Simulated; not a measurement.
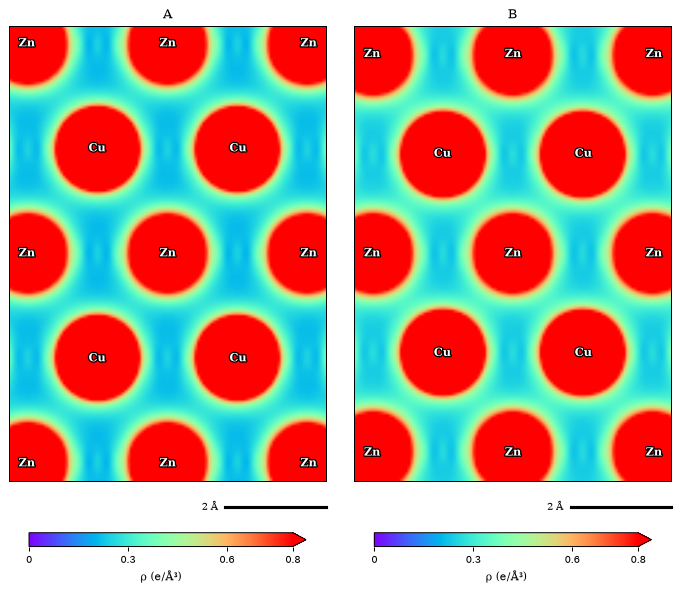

ZnCu. The valence pseudo-density of two cells that differ in size and shape, on the (011) plane of each (indices in the axes of the calculation cell), at one length scale and on one colour scale; one has 10.9 and the other 12.1 Å³ an atom.

Computed without spin polarisation.

All numbers below come from an electronic-structure code, DFT PBEsol, scalar-relativistic, plane waves, PAW.

In a PAW calculation such maps are meaningful between the atoms, not at the nuclei.

The larger cell:

```
CELL_PARAMETERS angstrom
2.79775 0.00000 0.00000
0.00000 2.79775 0.00000
0.00000 0.00000 3.09225
ATOMIC_POSITIONS crystal
Zn 0.50000 0.50000 0.50000
Cu 0.00000 0.00000 0.00000
```

The smaller cell: a = 2.798 Å, b = 2.798 Å, c = 2.798 Å, α = 90.00°, β = 90.00°, γ = 90.00°.

### Which panel shows the smaller cell, and what does the compression change?

Panel B is the smaller cell, by 10 % in volume. From the larger cell to the smaller, the shortest Zn–Cu contact goes from 2.51 to 2.42 Å, and the density at its midpoint from 0.29 to 0.34 e/Å³; the pressure goes from 2.4 to 21 GPa.

Cost: of two timed runs behind this (PBEsol single point; inputs of 2 atoms), the shorter needed 4.4 s of wall time and the longer 11 s, on one thread of Arm Neoverse V2. The hosts were shared, so the times are rough. The program was a development build.
